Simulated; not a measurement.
**Nudged elastic band, with input and output: BC26 (part 2 of 2)**

BC26 (defect cell, 27 atoms in the cell); DFT PBE, scalar-relativistic, plane waves, PAW, no spin polarisation; cutoff 420 eV, 4×4×3 k-mesh, Gaussian smearing of 0.1 eV. The structure derives from a Materials Project entry. It belongs to a series of runs on one base structure; here: climbing-image band for the jump of B by 1.05 A.

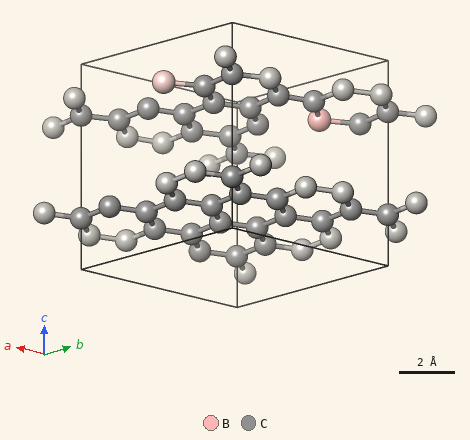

Figure 1. The input geometry (ball-and-stick view of the cell of the calculation, seen at an oblique angle; neighbours outside the cell are drawn fainter). An atom can appear more than once, as a periodic image.

Output, continued:
```
  k-point 0: bands = ["-15.0896", "-14.6238", "-11.8154", "-11.8031", "-11.7941", "-11.7939", "-11.7933", "-11.7919", "-11.7841", "-11.7710", "-11.6330", "-11.4433", "-10.2338", "-8.2927", "-5.6592", "-5.6591", "-5.6588", "-5.6587", "-5.6581", "-5.6580", "-5.5299", "-5.5081", "-5.0492", "-4.9116", "-3.7983", "-3.3426", "-3.3071", "-2.9083", "-2.8829", "-2.8824", "-2.8822", "-2.8819", "-2.8819", "-2.8812", "-2.6591", "-2.0285", "-1.2846", "-1.1492", "-0.1019", "0.1663", "0.3646", "0.3803", "0.4488", "0.4797", "0.5848", "0.5910", "0.7625", "0.7756", "0.8440", "0.9031", "1.3793", "1.3799", "1.9291", "3.3118", "4.9370", "7.5928", "8.1539", "8.1781", "8.3551", "8.3694", "8.4002", "8.4109", "8.4366", "8.4374", "8.5186", "8.5713", "9.0487", "9.3090", "11.0691", "11.8701", "11.9156", "11.9296", "11.9425", "12.0461", "12.1330", "12.5354", "12.7114", "12.7484", "12.7493", "13.0368", "13.5371"]
  k-point 1: bands = ["-15.0891", "-14.6244", "-11.8093", "-11.7971", "-11.7940", "-11.7934", "-11.7925", "-11.7918", "-11.7902", "-11.7770", "-11.6340", "-11.4438", "-10.2340", "-8.2929", "-5.6591", "-5.6590", "-5.6587", "-5.6585", "-5.6581", "-5.6580", "-5.5301", "-5.5084", "-5.0493", "-4.9116", "-3.7993", "-3.3426", "-3.2263", "-2.9079", "-2.8829", "-2.8823", "-2.8821", "-2.8818", "-2.8818", "-2.8813", "-2.7557", "-2.0280", "-1.2849", "-1.1492", "-0.1023", "0.1645", "0.4503", "0.4707", "0.5395", "0.5624", "0.6033", "0.6054", "0.6675", "0.6770", "0.7437", "0.8116", "1.3793", "1.3799", "1.8981", "3.2758", "4.9372", "8.1653", "8.1677", "8.2188", "8.3877", "8.3959", "8.4055", "8.4086", "8.4148", "8.4166", "8.4797", "8.5371", "9.0163", "9.3203", "9.8618", "12.2954", "12.3666", "12.4187", "12.4276", "12.4524", "12.5428", "12.6587", "12.7485", "12.7494", "12.8719", "13.0378", "13.4385"]
  k-point 2: bands = ["-14.8791", "-14.4319", "-13.2141", "-12.9461", "-12.3975", "-12.3958", "-12.1172", "-11.0603", "-10.8150", "-10.8118", "-10.5559", "-10.0676", "-9.7564", "-7.7985", "-7.5843", "-7.5240", "-7.2974", "-6.5096", "-6.1115", "-5.3560", "-4.5735", "-4.5346", "-4.4556", "-4.3387", "-3.9517", "-3.7106", "-3.4945", "-3.1793", "-3.0550", "-2.8842", "-2.4218", "-2.3442", "-2.2744", "-2.1529", "-1.6366", "-1.5645", "-1.5101", "-1.2126", "-1.1006", "-0.6261", "-0.2186", "-0.0789", "-0.0631", "0.2042", "0.5699", "0.9346", "0.9525", "0.9810", "1.4998", "1.5935", "1.8919", "2.2862", "2.5589", "3.8571", "4.5469", "6.3175", "6.5844", "6.8918", "7.1531", "7.2524", "7.8633", "8.1263", "9.1323", "9.2147", "9.3753", "9.4665", "10.1110", "10.3083", "10.8649", "11.1211", "11.2285", "11.2832", "11.8470", "11.9580", "12.2555", "12.3840", "12.8133", "12.8634", "13.1975", "13.2266", "13.3586"]
  k-point 25: bands = ["-14.2503", "-14.2499", "-14.0894", "-13.5805", "-12.5992", "-12.5989", "-12.2240", "-11.3336", "-9.8528", "-9.5433", "-9.5428", "-9.3808", "-9.0627", "-8.8146", "-8.5902", "-7.7775", "-7.7762", "-7.4528", "-6.0525", "-5.9571", "-4.8650", "-4.8649", "-4.7573", "-4.6466", "-4.6451", "-4.2348", "-2.4602", "-2.3874", "-2.2674", "-2.2080", "-2.0044", "-2.0040", "-1.6552", "-1.6547", "-1.5814", "-1.5666", "-1.2973", "-1.2972", "-1.2939", "-0.5021", "-0.4033", "-0.3374", "-0.2988", "-0.1853", "-0.1852", "-0.0746", "0.7581", "1.4482", "2.0640", "2.5908", "2.8064", "2.8255", "2.9899", "3.5931", "4.4082", "5.8636", "5.8903", "5.9210", "6.1013", "6.5277", "7.2142", "9.1915", "9.2437", "9.5306", "9.5726", "9.6188", "9.8242", "10.7099", "10.9372", "10.9452", "11.4697", "11.4926", "11.7928", "11.8828", "12.5966", "12.6500", "12.7644", "12.8011", "12.8907", "12.9648", "13.1134"]
this run last wrote the band of iteration 6 to [file]
--- NEB band (7 images, 6 band iterations, 328 SCF iterations) ---
  forward barrier  = 0.297647 eV
  backward barrier = 0.294788 eV
  lagrangian_above_aufbau_ev (what the smearing adds, to first order; not taken off the barriers): saddle image -0.015164 eV, end points -0.013389 and -0.013419 eV
  climbing image's point = of an order that was not read
  energies are F+E_penalty+E_count in eV, relative to image 0
  image     s (Å)  Δ vs image 0  max|band force component| (eV/Å)
      0    0.0000      0.000000                                 —
      1    0.2066      0.022868                          1.131e-2
      2    0.4130      0.183917                          8.210e-3
  *   3    0.6192      0.297647                          2.368e-3
      4    0.8232      0.186425                          6.480e-3
      5    1.0272      0.026952                          1.222e-2
      6    1.2312      0.002859                                 —
  climbing-image geometry (image 3):
  cell:  # Å, volume = 312.2141 Å³
    - [6.1663319712, 2.1360800542, 0.0]
    - [-1.2332663942, -6.4082401623, 0.0]
    - [0.0, 0.0, -8.4654495156]
  atoms:
    - { symbol: B, position: [0.11681260186919439, 0.5958229918380397, 0.7500003522117186] }
    - { symbol: C, position: [0.5771780827657682, 0.866212810667912, 0.7500003560046488] }
    - { symbol: C, position: [0.28690343814042124, 0.44138168828064134, 0.7500003528788043] }
    - { symbol: C, position: [-0.00040119105633142885, -0.006600579741116728, 0.7500003588814357] }
    - { symbol: C, position: [0.705898529238908, 0.5667651265071612, 0.7500003507888624] }
    - { symbol: C, position: [0.41716230877543714, 0.13120562441916359, 0.7500003593504961] }
    - { symbol: C, position: [0.8596477945548958, 0.3018067100313654, 0.7500003592721474] }
    - { symbol: C, position: [0.1449274615516134, 0.713656333777454, 0.24999968141490797] }
    - { symbol: C, position: [0.5734903987592505, 0.8564960449628327, 0.24999966719824415] }
    - { symbol: C, position: [0.28775727481444957, 0.42791319609673717, 0.24999966915690178] }
    - { symbol: C, position: [0.0020782042487375624, -0.0006300755425135768, 0.24999966602462986] }
    - { symbol: C, position: [0.7163409754451711, 0.5707717481846031, 0.24999966911585342] }
    - { symbol: C, position: [0.4306187204394761, 0.14219880535783436, 0.24999966456381437] }
    - { symbol: C, position: [0.8591915074112045, 0.28505301094266605, 0.24999966949780625] }
    - { symbol: C, position: [0.5277855450400217, 0.625127865508397, 0.7500003515526696] }
    - { symbol: C, position: [0.23406558095325086, 0.19848873316216772, 0.7500003577489454] }
    - { symbol: C, position: [0.9467847045204179, 0.7505330843196116, 0.7500003552112906] }
    - { symbol: C, position: [0.656477331985051, 0.3256789116318205, 0.7500003553725122] }
    - { symbol: C, position: [0.37401038204462383, 0.8900971255034793, 0.7500003619643995] }
    - { symbol: C, position: [0.8164797294007845, 0.0606804299115008, 0.7500003601927937] }
    - { symbol: C, position: [0.33539896879239506, 0.6660112486234911, 0.24999967355693756] }
    - { symbol: C, position: [0.7639779910609411, 0.8088817249412141, 0.24999966650520455] }
    - { symbol: C, position: [0.478235021271052, 0.38029063320005385, 0.24999966479393246] }
    - { symbol: C, position: [0.19254489010183534, 0.951746717745164, 0.24999966870808363] }
    - { symbol: C, position: [0.9068056342089461, 0.5231408017098712, 0.24999967615928959] }
    - { symbol: C, position: [0.6211047921706722, 0.09458767734935027, 0.24999966528532858] }
    - { symbol: C, position: [0.04967570224181273, 0.23744351526109975, 0.24999966658834213] }
```

The last band as extended XYZ (Å, eV, eV/Å):
```
27
Lattice="6.1663 2.1361 0.0000 -1.2333 -6.4082 0.0000 0.0000 0.0000 -8.4654" Properties=species:S:1:pos:R:3:forces:R:3 image=0 energy=-6674.00709
B    -0.0163   -4.0918   -6.3491   -0.0006  -0.0038   0.0000
C     2.5021   -4.3408   -6.3491    0.0056  -0.0020   0.0000
C     1.2467   -2.1713   -6.3491    0.0108  -0.0032   0.0000
C     0.0125    0.0056   -6.3491   -0.0079   0.0050   0.0000
C     3.6488   -2.1683   -6.3491   -0.0024  -0.0013   0.0000
C     2.4629    0.0006   -6.3491   -0.0029  -0.0079   0.0000
C     4.9283   -0.0663   -6.3491    0.0102   0.0016   0.0000
C     0.0021   -4.2581   -2.1164   -0.0005   0.0000   0.0000
C     2.4686   -4.2580   -2.1164    0.0011  -0.0001   0.0000
C     1.2353   -2.1219   -2.1164    0.0006   0.0006   0.0000
C     0.0022    0.0141   -2.1164    0.0002   0.0006   0.0000
C     3.7019   -2.1218   -2.1164    0.0000  -0.0002   0.0000
C     2.4686    0.0142   -2.1164    0.0005   0.0006   0.0000
C     4.9352    0.0142   -2.1164    0.0000   0.0004   0.0000
C     2.4494   -2.8985   -6.3491   -0.0024   0.0102   0.0000
C     1.2204   -0.7660   -6.3491    0.0018  -0.0054   0.0000
C     4.8981   -2.8384   -6.3491    0.0026  -0.0034   0.0000
C     3.6934   -0.7377   -6.3491   -0.0052   0.0031   0.0000
C     1.2480   -4.9709   -6.3491   -0.0113   0.0045   0.0000
C     4.9744    1.3487   -6.3491    0.0001   0.0017   0.0000
C     1.2354   -3.5459   -2.1164    0.0003   0.0005   0.0000
C     3.7020   -3.5460   -2.1164   -0.0004   0.0001   0.0000
C     2.4685   -1.4099   -2.1164    0.0001  -0.0007   0.0000
C     0.0021   -5.6821   -2.1164   -0.0002  -0.0004   0.0000
C     4.9351   -1.4098   -2.1164   -0.0005  -0.0004   0.0000
C     3.7019    0.7261   -2.1164    0.0001   0.0002   0.0000
C     0.0021   -1.4099   -2.1164    0.0003  -0.0003   0.0000
27
Lattice="6.1663 2.1361 0.0000 -1.2333 -6.4082 0.0000 0.0000 0.0000 -8.4654" Properties=species:S:1:pos:R:3:forces:R:3 image=2 energy=-6673.82318
B    -0.0290   -3.7708   -6.3491   -0.0677  -0.8556   0.0000
C     2.4920   -4.3185   -6.3491    0.0059   0.0394   0.0000
C     1.2388   -2.1842   -6.3491    0.0666   0.1796   0.0000
C     0.0061    0.0460   -6.3491    0.0019   0.0623   0.0000
C     3.6467   -2.1271   -6.3491   -0.0235   0.0287   0.0000
C     2.4210    0.0530   -6.3491    0.0438   0.0552   0.0000
C     4.9216   -0.0776   -6.3491   -0.0305   0.1278   0.0000
C     0.0135   -4.2725   -2.1164    0.0001   0.0000   0.0001
C     2.4800   -4.2724   -2.1164    0.0000   0.0000   0.0001
C     1.2466   -2.1363   -2.1164    0.0001   0.0001   0.0001
C     0.0135   -0.0003   -2.1164    0.0001   0.0001   0.0001
C     3.7132   -2.1363   -2.1164    0.0001   0.0001   0.0001
C     2.4799   -0.0002   -2.1164    0.0001   0.0000   0.0001
C     4.9465   -0.0002   -2.1164    0.0001   0.0000   0.0001
C     2.4712   -2.8775   -6.3491   -0.0596   0.0407   0.0000
C     1.2024   -0.7582   -6.3491    0.0174   0.0977   0.0000
C     4.9145   -2.7770   -6.3491    0.0026   0.0810   0.0000
C     3.6532   -0.6890   -6.3491    0.0278   0.0189   0.0000
C     1.2078   -4.9001   -6.3491   -0.0025   0.0582   0.0000
C     4.9638    1.3620   -6.3491    0.0164   0.0653   0.0000
C     1.2467   -3.5603   -2.1164    0.0000   0.0001   0.0001
C     3.7133   -3.5604   -2.1164    0.0001   0.0002   0.0001
C     2.4799   -1.4242   -2.1164    0.0001   0.0001   0.0001
C     0.0135   -5.6965   -2.1164    0.0001   0.0000   0.0001
C     4.9464   -1.4242   -2.1164    0.0000   0.0000   0.0001
C     3.7132    0.7118   -2.1164    0.0000  -0.0001   0.0001
C     0.0134   -1.4243   -2.1164    0.0002   0.0000   0.0001
27
Lattice="6.1663 2.1361 0.0000 -1.2333 -6.4082 0.0000 0.0000 0.0000 -8.4654" Properties=species:S:1:pos:R:3:forces:R:3 image=4 energy=-6673.82067
B    -0.0001   -3.3686   -6.3491    0.0673   0.8489   0.0000
C     2.4841   -4.3136   -6.3491   -0.0267  -0.0208   0.0000
C     1.2230   -2.2256   -6.3491   -0.0048  -0.0806   0.0000
C     0.0020    0.0279   -6.3491   -0.0176  -0.0971   0.0000
C     3.6663   -2.1251   -6.3491    0.0564  -0.0412   0.0000
C     2.4068    0.0437   -6.3491   -0.0163  -0.0667   0.0000
C     4.9295   -0.1024   -6.3491    0.0029  -0.0584   0.0000
C     0.0135   -4.2549   -2.1164    0.0001   0.0001   0.0000
C     2.4800   -4.2548   -2.1164    0.0003  -0.0001   0.0000
C     1.2466   -2.1187   -2.1164    0.0000   0.0001   0.0000
C     0.0135    0.0173   -2.1164   -0.0001  -0.0001   0.0000
C     3.7132   -2.1187   -2.1164    0.0001  -0.0001   0.0000
C     2.4799    0.0174   -2.1164    0.0003   0.0000   0.0000
C     4.9465    0.0174   -2.1164    0.0002   0.0003   0.0000
C     2.4907   -2.8755   -6.3491    0.0253  -0.0280   0.0000
C     1.1982   -0.7764   -6.3491   -0.0015  -0.0624   0.0000
C     4.8988   -2.8182   -6.3491   -0.0649  -0.1777   0.0000
C     3.6454   -0.6842   -6.3491   -0.0059  -0.0381   0.0000
C     1.2157   -4.9251   -6.3491    0.0283  -0.1242   0.0000
C     4.9497    1.3527   -6.3491   -0.0444  -0.0537   0.0000
C     1.2468   -3.5427   -2.1164    0.0000   0.0000   0.0000
C     3.7133   -3.5428   -2.1164    0.0002   0.0000   0.0000
C     2.4799   -1.4067   -2.1164    0.0001   0.0000   0.0000
C     0.0135   -5.6789   -2.1164    0.0001   0.0000   0.0000
C     4.9464   -1.4066   -2.1164    0.0002  -0.0001   0.0000
C     3.7132    0.7294   -2.1164    0.0001   0.0000   0.0000
C     0.0134   -1.4067   -2.1164    0.0002   0.0001   0.0000
27
Lattice="6.1663 2.1361 0.0000 -1.2333 -6.4082 0.0000 0.0000 0.0000 -8.4654" Properties=species:S:1:pos:R:3:forces:R:3 image=6 energy=-6674.00424
B    -0.0026   -3.0461   -6.3491    0.0000   0.0039   0.0000
C     2.4541   -4.2639   -6.3491    0.0046  -0.0047   0.0000
C     1.2494   -2.1633   -6.3491   -0.0020   0.0043   0.0000
C    -0.0059    0.0367   -6.3491    0.0001   0.0017   0.0000
C     3.6982   -2.1031   -6.3491    0.0033  -0.0063   0.0000
C     2.4063    0.0579   -6.3491    0.0011   0.0007   0.0000
C     4.8996   -0.0307   -6.3491    0.0123  -0.0056   0.0000
C     0.0154   -4.2702   -2.1164   -0.0003   0.0001   0.0000
C     2.4819   -4.2701   -2.1164    0.0002  -0.0002   0.0000
C     1.2485   -2.1341   -2.1164   -0.0002   0.0000   0.0000
C     0.0154    0.0020   -2.1164   -0.0003   0.0003   0.0000
C     3.7152   -2.1340   -2.1164    0.0006  -0.0002   0.0000
C     2.4818    0.0021   -2.1164    0.0003   0.0001   0.0000
C     4.9484    0.0021   -2.1164    0.0000   0.0003   0.0000
C     2.4988   -2.8333   -6.3491    0.0006   0.0018   0.0000
C     1.2020   -0.7351   -6.3491    0.0047  -0.0055   0.0000
C     4.9011   -2.8302   -6.3491   -0.0114   0.0053   0.0000
C     3.6454   -0.6608   -6.3491   -0.0064  -0.0002   0.0000
C     1.2191   -4.9353   -6.3491   -0.0094  -0.0032   0.0000
C     4.9179    1.4062   -6.3491    0.0013   0.0070   0.0000
C     1.2486   -3.5581   -2.1164    0.0001   0.0001   0.0000
C     3.7152   -3.5581   -2.1164    0.0004  -0.0004   0.0000
C     2.4818   -1.4220   -2.1164   -0.0001   0.0005   0.0000
C     0.0153   -5.6942   -2.1164   -0.0003   0.0003   0.0000
C     4.9484   -1.4220   -2.1164    0.0006  -0.0002   0.0000
C     3.7151    0.7141   -2.1164    0.0002   0.0003   0.0000
C     0.0153   -1.4220   -2.1164   -0.0001   0.0001   0.0000
```

The run was set up as follows.

Input file:
```yaml
crystal:
  lattice:
    - [6.1663319712, 2.1360800542, 0.0]
    - [-1.2332663942, -6.4082401623, 0.0]
    - [0.0, 0.0, -8.4654495156]
  atoms:
    - { symbol: B, position: [0.1339986993, 0.6831909629, 0.75] }
    - { symbol: C, position: [0.5799049073, 0.8706772823, 0.75] }
    - { symbol: C, position: [0.2892192866, 0.4352425134, 0.75] }
    - { symbol: C, position: [0.0019904777, -0.0002089731, 0.75] }
    - { symbol: C, position: [0.7065029141, 0.5738648638, 0.75] }
    - { symbol: C, position: [0.4279191943, 0.1425496407, 0.75] }
    - { symbol: C, position: [0.858523551, 0.2965206062, 0.75] }
    - { symbol: C, position: [0.1427573755, 0.7120510084, 0.25] }
    - { symbol: C, position: [0.5713159345, 0.8548948254, 0.25] }
    - { symbol: C, position: [0.2855863003, 0.4263162748, 0.25] }
    - { symbol: C, position: [-8.50852e-05, -0.0022237207, 0.25] }
    - { symbol: C, position: [0.7141812334, 0.5691673256, 0.25] }
    - { symbol: C, position: [0.4284552079, 0.1406077961, 0.25] }
    - { symbol: C, position: [0.8570366201, 0.2834642677, 0.25] }
    - { symbol: C, position: [0.5225215064, 0.6264891169, 0.75] }
    - { symbol: C, position: [0.2376612229, 0.1987522657, 0.75] }
    - { symbol: C, position: [0.9459883441, 0.7582635166, 0.75] }
    - { symbol: C, position: [0.6664085367, 0.3372494115, 0.75] }
    - { symbol: C, position: [0.3830647616, 0.9033961905, 0.75] }
    - { symbol: C, position: [0.8192302513, 0.0626146543, 0.75] }
    - { symbol: C, position: [0.3332229228, 0.6644111744, 0.25] }
    - { symbol: C, position: [0.7618136185, 0.8072815794, 0.25] }
    - { symbol: C, position: [0.476065354, 0.3786952431, 0.25] }
    - { symbol: C, position: [0.1903761905, 0.9501440803, 0.25] }
    - { symbol: C, position: [0.9046456661, 0.5215433474, 0.25] }
    - { symbol: C, position: [0.6189439398, 0.0930012737, 0.25] }
    - { symbol: C, position: [0.0475129731, 0.2358529964, 0.25] }
basis:
  ecutwfc: 420
  xc_grid: 2
kpoints:
  mp_grid: { grid: [4, 4, 3], shift: [0.0, 0.0, 0.0] }
hamiltonian:
  xc: pbe
scf:
  occupations: { method: gaussian, width: 0.1 }
output:
  forces: true
neb:
  images: 5
  f_tol: 0.05
  max_iterations: 70
  order_check: false
  final_atoms:
    - { symbol: B, position: [0.1014114094, 0.5091417985, 0.75] }
    - { symbol: C, position: [0.5689918799, 0.8550470481, 0.75] }
    - { symbol: C, position: [0.2894309377, 0.4340507304, 0.75] }
    - { symbol: C, position: [-0.0022466998, -0.0064705622, 0.75] }
    - { symbol: C, position: [0.7129042274, 0.565822283, 0.75] }
    - { symbol: C, position: [0.4161675944, 0.1296910876, 0.75] }
    - { symbol: C, position: [0.8523455205, 0.2888983574, 0.75] }
    - { symbol: C, position: [0.1454628692, 0.7148516407, 0.25] }
    - { symbol: C, position: [0.5740269012, 0.8576907088, 0.25] }
    - { symbol: C, position: [0.2882975843, 0.4291228739, 0.25] }
    - { symbol: C, position: [0.0026158215, 0.0005616919, 0.25] }
    - { symbol: C, position: [0.7168873738, 0.5719731998, 0.25] }
    - { symbol: C, position: [0.4311509541, 0.1433929082, 0.25] }
    - { symbol: C, position: [0.8597376023, 0.2862561613, 0.25] }
    - { symbol: C, position: [0.5289205991, 0.6184441148, 0.75] }
    - { symbol: C, position: [0.2334279669, 0.1925204029, 0.75] }
    - { symbol: C, position: [0.9462376511, 0.7570695179, 0.75] }
    - { symbol: C, position: [0.655511258, 0.3216283353, 0.75] }
    - { symbol: C, position: [0.3768596287, 0.8957763537, 0.75] }
    - { symbol: C, position: [0.8074894283, 0.0497332987, 0.75] }
    - { symbol: C, position: [0.3359262704, 0.667212859, 0.25] }
    - { symbol: C, position: [0.7645163849, 0.8100824397, 0.25] }
    - { symbol: C, position: [0.4787764036, 0.3814986819, 0.25] }
    - { symbol: C, position: [0.1930760689, 0.9529347884, 0.25] }
    - { symbol: C, position: [0.9073563447, 0.5243526174, 0.25] }
    - { symbol: C, position: [0.6216432278, 0.0957861159, 0.25] }
    - { symbol: C, position: [0.0502176486, 0.2386448326, 0.25] }
```

Launched with:
```bash
dft run input.yaml --threads 4 --pin off --max-ram 10240MiB --backend cpu --events-out ev --progress --plain --runs-dir out
```

Results in brief:

```csv
quantity,value
outcome,converged
"highest image above the start",0.298 eV
"highest image above the end",0.295 eV
electrons treated,107
hardware,"4 threads of Intel Xeon @ 2.90GHz (Ice Lake), 32 GiB of memory available, shared host"
wall time,7.3 min (CPU time 25 min)
peak memory,2.7 GiB
```

Remarks:

The order of the saddle point was not checked.
